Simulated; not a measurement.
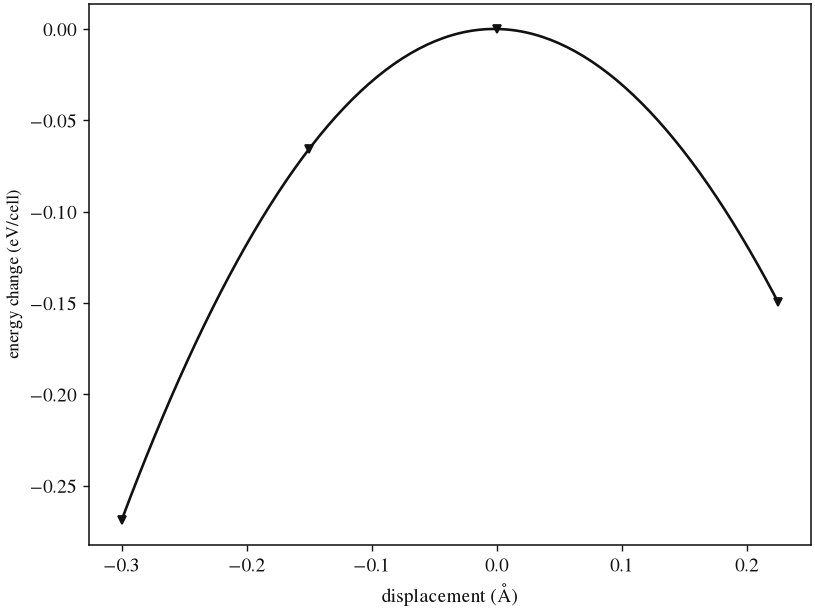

Plotted: energy change against displacement.

Computed with an electronic-structure code: all atoms of one element of a crystal moved along a line, all else fixed, by plane-wave density functional theory with PAW datasets, free energies less that of the undisturbed cell, pressure positive in compression; scalar-relativistic. Level: LDA, no spin polarisation.

Question: For which of these solids was it computed?
A. TiPd, Pm-3m (No. 221), 16.1 Å³/atom, moved element Ti, direction [-0.57735, -0.57735, -0.57735]
B. NaIO₃, Cmmm (No. 65), 14.8 Å³/atom, moved element I, direction [0.0, 1.0, 0.0]
C. MgO, Fm-3m (No. 225), 9.7 Å³/atom, moved element O, direction [0.0, 0.0, 1.0]

Answer: B, NaIO₃: energy change from −0.2690 eV/cell to 0.0000 eV/cell. The others give: TiPd, energy change from 0.0000 eV/cell to 0.0116 eV/cell; MgO, energy change from 0.0000 eV/cell to 0.0205 eV/cell.

For MgO, limits of the calculation: reference crystal is not relaxed.

For NaIO₃, limits of the calculation: reference crystal is not relaxed.

For TiPd, limits of the calculation: reference crystal is not relaxed.

Run times: 20 of the runs behind this (LDA single point; inputs of 2 to 5 atoms) took 0.62 to 15 s of wall time each (median 5.3 s), on one thread (processor not recorded). The program was a development build.
